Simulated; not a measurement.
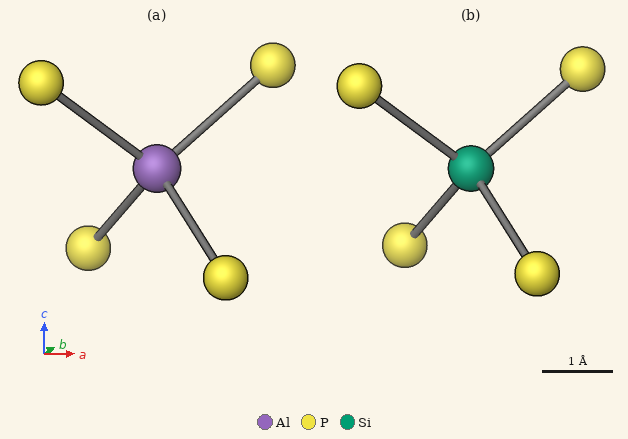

Left: perfect AlP. Right: the same region with one point defect, after relaxing the atoms in a supercell of 32 sites. The picture is a ball-and-stick view of the atoms within 3.8 Å of one point, seen from a free direction.

Computed with DFT PBE, scalar-relativistic, plane waves, PAW. Settings: plane-wave cutoff 420 eV; k-point mesh 1 × 1 × 1; occupations gaussian; smearing width 0.01 eV; no spin polarisation. The cell is small and the k-mesh coarse, so the numbers are rough. A uniform background neutralises the charged cell. The axes drawn are those of the host's conventional cell.

> Which defect is it?

An aluminium atom is replaced by silicon.

The charge state of the cell is +1.

> How does the lattice respond?

In the host the Al atom has 4 P at 2.38 Å; the Si atom ends with 4 P at 2.30 Å. Of the host's atoms, a phosphorus atom moves furthest from its site, by 0.09 Å.

Wall time of the runs with 32 atoms in the input, where recorded: PBE single point, 1.6 s; PBE relaxation, 4.9 s. They ran on 4 threads of Arm Neoverse V1. This isn't a like-for-like benchmark. The machines were shared with other jobs. The program was a development build.
